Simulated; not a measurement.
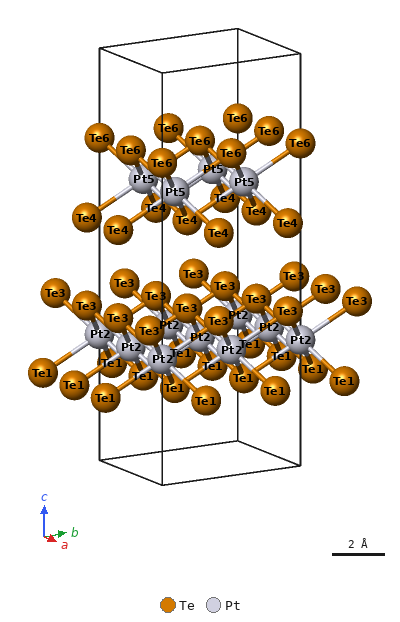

**Figure 1.** The input geometry of run 1 (ball-and-stick view of the 2 × 2 repeat of the cell, with the vacuum cut short, seen slightly off an axis; bonded neighbours outside the cell are drawn too; atoms are numbered from 1 in the order of the input).

## Two runs on PtTe2

System: PtTe2 (slab, 6 atoms in the cell).
Method of run 1: DFT PBE+D3(BJ), scalar-relativistic, plane waves, PAW, PAW set soft_1, no spin polarisation.

The structure derives from an entry of the Crystallography Open Database. Text and figures count atoms from 1; the logs count them from 0 in places.

### Input, run 1
```yaml
crystal:
  lattice:
    - [3.9734935633, 0.0, 0.0]
    - [-1.9867467817, 3.4411463676, 0.0]
    - [0.0, 0.0, 23.1334675916]
  atoms:
    - { symbol: Te, position: [0.6666666667, 0.3333333333, 0.1945233667] }
    - { symbol: Pt, position: [0.0, 0.0, 0.2554034269] }
    - { symbol: Te, position: [0.3333333333, 0.6666666667, 0.316283487] }
    - { symbol: Te, position: [0.3333333333, 0.6666666667, 0.4645535198] }
    - { symbol: Pt, position: [-0.3333333333, 0.3333333333, 0.52543358] }
    - { symbol: Te, position: [0.0, 1.0, 0.5863136401] }
basis:
  ecutwfc: 420
kpoints:
  mp_grid: { grid: [9, 9, 1] }
hamiltonian:
  xc: pbe
  pseudopotentials: { kind: paw, paw: { folder: soft_1 } }
  dispersion: d3bj
scf:
  occupations: { method: gaussian, width: 0.05 }
output:
  forces: true
  eigenvalues: true
efield:
  axis: 3
  dipole_correction: true
  ramp_width: 0.04
```

Command:
```bash
dft run input.yaml --threads 1 --pin off --max-ram 3072MiB --backend cpu --events-out ev --progress --plain --runs-dir out
```

Hardware: 1 thread of Arm Neoverse V1, 24 GiB of memory available, shared host.

### Output, shortened to warnings, some set-up lines, iterations and results (run 1)
```
Basis set: ecut = 420 eV, 6269 PW (Γ), exchange–correlation on 54×54×320 points (8 copies of the dense FFT grid, shifted against one another)
Symmetry: 6 space group operations
k-points: 12 of 81 (time reversal used)
Initial density: superposition of atomic densities (neutral atoms: chi_scale 0, normalization atom)
[...]
SCF iter   1: F=—  HF=-52974.908277 eV  |F-HF|=—  |Δ(HF+E_count)|=         —  Δρ=3.89e-2  dr2=4.41e0  ethr=3.10e-3  p=0.000 e·Å  D=8.20e-7 V/Å  ΔV_dip=-0.00 eV  …
SCF iter   2: F=—  HF=-52974.355649 eV  |F-HF|=—  |Δ(HF+E_count)|=   5.53e-1  Δρ=1.61e-2  dr2=1.69e0  ethr=3.10e-3  p=-0.000 e·Å  D=-1.24e-5 V/Å  ΔV_dip=0.00 eV  …
SCF iter   3: F=—  HF=-52974.087641 eV  |F-HF|=—  |Δ(HF+E_count)|=   2.68e-1  Δρ=4.97e-3  dr2=7.36e-2  ethr=1.69e-3  p=-0.000 e·Å  D=-4.36e-5 V/Å  ΔV_dip=0.00 eV  …
SCF iter   4: F=—  HF=-52974.086231 eV  |F-HF|=—  |Δ(HF+E_count)|=   1.41e-3  Δρ=1.49e-3  dr2=1.16e-2  ethr=7.36e-5  p=-0.000 e·Å  D=-3.89e-5 V/Å  ΔV_dip=0.00 eV  …
SCF iter   5: F=—  HF=-52974.084404 eV  |F-HF|=—  |Δ(HF+E_count)|=   1.83e-3  Δρ=5.35e-4  dr2=1.57e-3  ethr=1.16e-5  p=-0.000 e·Å  D=-2.29e-5 V/Å  ΔV_dip=0.00 eV  …
SCF iter   6: F=—  HF=-52974.084663 eV  |F-HF|=—  |Δ(HF+E_count)|=   2.59e-4  Δρ=1.94e-4  dr2=3.10e-4  ethr=1.57e-6  p=-0.000 e·Å  D=-1.24e-5 V/Å  ΔV_dip=0.00 eV  …
SCF iter   7: F=—  HF=-52974.084636 eV  |F-HF|=—  |Δ(HF+E_count)|=   2.66e-5  Δρ=5.73e-5  dr2=2.23e-5  ethr=3.10e-7  p=-0.000 e·Å  D=-1.05e-5 V/Å  ΔV_dip=0.00 eV  …
SCF iter   8: F=—  HF=-52974.084695 eV  |F-HF|=—  |Δ(HF+E_count)|=   5.94e-5  Δρ=1.99e-5  dr2=3.24e-6  ethr=2.23e-8  p=-0.000 e·Å  D=-7.00e-6 V/Å  ΔV_dip=0.00 eV  …
SCF iter   9: F=—  HF=-52974.084696 eV  |F-HF|=—  |Δ(HF+E_count)|=   2.14e-7  Δρ=7.65e-6  dr2=3.40e-7  ethr=3.24e-9  p=-0.000 e·Å  D=-6.09e-6 V/Å  ΔV_dip=0.00 eV  …
SCF iter  10: F=-52974.084696 eV  HF=-52974.084696 eV  |F-HF|=4.93e-8  |Δ(HF+E_count)|=   4.73e-8  Δρ=2.35e-6  dr2=5.98e-8  ethr=1.00e-10  p=-0.000 e·Å  D=-4.35e-6 V/Å  …
SCF 1 converged in 10 iterations: F = -52974.084696 eV  dr2 = 5.98e-8
SCF converged after 10 iterations
Free energy (F): -52974.084696 eV
Harris-Foulkes:  -52974.084696 eV  (|F-HF|=4.93e-8)
Internal energy: -52974.077922 eV  (E = F + TS)
E sigma→0 (E₀):  -52974.081309 eV
Entropy (-TS):   -0.006773 eV (-1.129 meV/atom)
Fermi energy:    4.186349 eV
Dipole field:    D = 0.000109 V/Å  (p = 0.000191 e·Å, saw-weighted, corrected)
Work function:   Φ+ = 4.1966 eV   Φ− = 4.1992 eV
Levels:          The Fermi level and band energies are counted from a zero that moves with the ramp; work functions are not
--- Per-component energies (eV) ---
  E_band       = -2352.175691
  E_kinetic    = 1883.967544
  E_local      = -75823.206858  (includes V_loc(G=0)·N_el)
  E_nonlocal   = 668.806855
  E_hartree    = 37043.697825
  E_xc         = -955.365017
  E_vxc        = -951.465554  (∫ρ·V_xc dr)
  E_paw        = -37651.811174  (= ΣΔE_a)
  E_vpaw       = -2217.649525  (= ΣTr[D̂ρ^β])
  E_aug_tail   = 0.002508  (compensation charges beyond the density's cutoff)
  E_efield     = 0.000000  (sawtooth field / dipole correction)
  E_vefield    = 0.000000  (∫n·V_field dr)
  E_ewald      = 21862.277653
  E_disp       = -2.447260  (pairwise vdW)
  E_smearing   = -0.006773  (= −TS)
  E_closure    = -0.000000  (closes the sum)
  Σ components = -52974.084696   (vs F -52974.084696, Δ=0.00e0)
--- Forces (eV/Å), atoms counted from 1 ---
  atom   1  Te     0.00000000     0.00000000    -0.00144117
  atom   2  Pt    -0.00000000    -0.00000000     0.03719282
  atom   3  Te     0.00000000    -0.00000000    -0.20142174
  atom   4  Te     0.00000000     0.00000000     0.20148605
  atom   5  Pt     0.00000000     0.00000000    -0.03721729
  atom   6  Te    -0.00000000    -0.00000000     0.00139516
  max |Σ_I F_I| component: 6.18e-6 eV/Å
```

For run 2 the input was changed thus:
```diff
-    - { symbol: Te, position: [0.3333333333, 0.6666666667, 0.4645535198] }
-    - { symbol: Pt, position: [-0.3333333333, 0.3333333333, 0.52543358] }
-    - { symbol: Te, position: [0.0, 1.0, 0.5863136401] }
+    - { symbol: Te, position: [0.6666666667, 0.8333333333, 0.4645535198] }
+    - { symbol: Pt, position: [0.0, 0.5, 0.52543358] }
+    - { symbol: Te, position: [0.3333333333, 1.1666666667, 0.5863136401] }
```

Predict how the results change.

With the same functional and potentials, run 2 lies 15.6 meV per atom lower. The gap on the mesh goes from 0.01 to 0.09 eV. The largest force goes from 0.201 to 0.102 eV/Å. The work function goes from 4.20 to 4.27 eV. The number of SCF iterations is the same. The irreducible k-points go from 12 to 25. On the same kind of shared host run 2 took about 2.3 times as long.

### Output, shortened to warnings, some set-up lines, iterations and results (run 2)
```
Basis set: ecut = 420 eV, 6269 PW (Γ), exchange–correlation on 54×54×320 points (8 copies of the dense FFT grid, shifted against one another)
Symmetry: 2 space group operations
k-points: 25 of 81 (time reversal used)
Initial density: superposition of atomic densities (neutral atoms: chi_scale 0, normalization atom)
[...]
SCF iter   1: F=—  HF=-52975.032929 eV  |F-HF|=—  |Δ(HF+E_count)|=         —  Δρ=3.96e-2  dr2=4.59e0  ethr=3.10e-3  p=0.000 e·Å  D=8.20e-7 V/Å  ΔV_dip=-0.00 eV  …
SCF iter   2: F=—  HF=-52974.436682 eV  |F-HF|=—  |Δ(HF+E_count)|=   5.96e-1  Δρ=1.60e-2  dr2=1.59e0  ethr=3.10e-3  p=-0.000 e·Å  D=-2.04e-6 V/Å  ΔV_dip=0.00 eV  …
SCF iter   3: F=—  HF=-52974.180327 eV  |F-HF|=—  |Δ(HF+E_count)|=   2.56e-1  Δρ=4.93e-3  dr2=6.81e-2  ethr=1.59e-3  p=-0.000 e·Å  D=-5.32e-5 V/Å  ΔV_dip=0.00 eV  …
SCF iter   4: F=—  HF=-52974.181269 eV  |F-HF|=—  |Δ(HF+E_count)|=   9.42e-4  Δρ=1.43e-3  dr2=1.44e-2  ethr=6.81e-5  p=0.000 e·Å  D=2.91e-5 V/Å  ΔV_dip=-0.00 eV  …
SCF iter   5: F=—  HF=-52974.178353 eV  |F-HF|=—  |Δ(HF+E_count)|=   2.92e-3  Δρ=4.50e-4  dr2=2.81e-3  ethr=1.44e-5  p=-0.000 e·Å  D=-6.93e-5 V/Å  ΔV_dip=0.00 eV  …
SCF iter   6: F=—  HF=-52974.178427 eV  |F-HF|=—  |Δ(HF+E_count)|=   7.40e-5  Δρ=1.92e-4  dr2=5.62e-4  ethr=2.81e-6  p=0.000 e·Å  D=2.60e-5 V/Å  ΔV_dip=-0.00 eV  …
SCF iter   7: F=—  HF=-52974.178422 eV  |F-HF|=—  |Δ(HF+E_count)|=   5.37e-6  Δρ=5.51e-5  dr2=1.71e-5  ethr=5.62e-7  p=-0.000 e·Å  D=-1.46e-6 V/Å  ΔV_dip=0.00 eV  …
SCF iter   8: F=—  HF=-52974.178483 eV  |F-HF|=—  |Δ(HF+E_count)|=   6.10e-5  Δρ=1.85e-5  dr2=1.94e-6  ethr=1.71e-8  p=0.000 e·Å  D=1.07e-6 V/Å  ΔV_dip=-0.00 eV  …
SCF iter   9: F=—  HF=-52974.178485 eV  |F-HF|=—  |Δ(HF+E_count)|=   1.45e-6  Δρ=4.12e-6  dr2=1.00e-7  ethr=1.00e-10  p=-0.000 e·Å  D=-1.08e-6 V/Å  ΔV_dip=0.00 eV  …
SCF iter  10: F=-52974.178485 eV  HF=-52974.178485 eV  |F-HF|=2.82e-9  |Δ(HF+E_count)|=   8.22e-8  Δρ=1.67e-6  dr2=1.77e-8  ethr=1.00e-10  p=0.000 e·Å  D=1.12e-6 V/Å  …
SCF 1 converged in 10 iterations: F = -52974.178485 eV  dr2 = 1.77e-8
SCF converged after 10 iterations
Free energy (F): -52974.178485 eV
Harris-Foulkes:  -52974.178485 eV  (|F-HF|=2.82e-9)
Internal energy: -52974.177254 eV  (E = F + TS)
E sigma→0 (E₀):  -52974.177869 eV
Entropy (-TS):   -0.001231 eV (-0.205 meV/atom)
Fermi energy:    4.101618 eV
Dipole field:    D = -0.000054 V/Å  (p = -0.000095 e·Å, saw-weighted, corrected)
Work function:   Φ+ = 4.2750 eV   Φ− = 4.2737 eV
Levels:          The Fermi level and band energies are counted from a zero that moves with the ramp; work functions are not
--- Per-component energies (eV) ---
  E_band       = -2352.753470
  E_kinetic    = 1883.264790
  E_local      = -75806.916264  (includes V_loc(G=0)·N_el)
  E_nonlocal   = 668.852085
  E_hartree    = 37035.785194
  E_xc         = -955.055570
  E_vxc        = -951.087761  (∫ρ·V_xc dr)
  E_paw        = -37652.236484  (= ΣΔE_a)
  E_vpaw       = -2218.439028  (= ΣTr[D̂ρ^β])
  E_aug_tail   = 0.002506  (compensation charges beyond the density's cutoff)
  E_efield     = 0.000000  (sawtooth field / dipole correction)
  E_vefield    = 0.000000  (∫n·V_field dr)
  E_ewald      = 21854.577322
  E_disp       = -2.450834  (pairwise vdW)
  E_smearing   = -0.001231  (= −TS)
  E_closure    = 0.000000  (closes the sum)
  Σ components = -52974.178485   (vs F -52974.178485, Δ=0.00e0)
--- Forces (eV/Å), atoms counted from 1 ---
  atom   1  Te    -0.05567399    -0.03214339    -0.00864938
  atom   2  Pt     0.03803990     0.02196235     0.06229918
  atom   3  Te    -0.07907238    -0.04565246    -0.04650743
  atom   4  Te     0.07907191     0.04565219     0.04650908
  atom   5  Pt    -0.03804119    -0.02196309    -0.06232090
  atom   6  Te     0.05567461     0.03214375     0.00865927
  max |Σ_I F_I| component: 1.02e-5 eV/Å
```

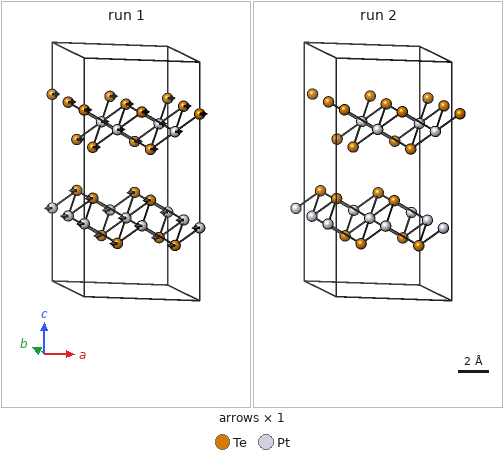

**Figure 2.** The two input geometries at one scale (ball-and-stick view of the 2 × 2 repeat of the cell, with the vacuum cut short, seen slightly off an axis). The black arrows on the first give the shifts of the atoms relative to the cell, at true length. The largest moves, 0.57 Å, are those of Te and Pt atoms. By element the largest moves are Te 0.57 Å, Pt 0.57 Å. The cell stays as it was.

### The two runs side by side

| quantity | run 1 | run 2 |
| --- | --- | --- |
| outcome | converged | converged |
| free energy per atom (eV) | −8829.0141 | −8829.0297 |
| energy per atom, smearing taken to zero (eV) | −8829.0136 | −8829.0296 |
| gap on the mesh (eV) | 0.01 | 0.09 |
| work function (eV) | 4.20 | 4.27 |
| largest force (eV/Å) | 0.201 | 0.102 |
| SCF iterations | 10 | 10 |
| irreducible k-points | 12 | 25 |
| plane waves at Γ | 6269 | 6269 |
| wall time (shared host) | 21 s | 49 s |

For both runs: Spin–orbit coupling is left out, which matters for Pt.
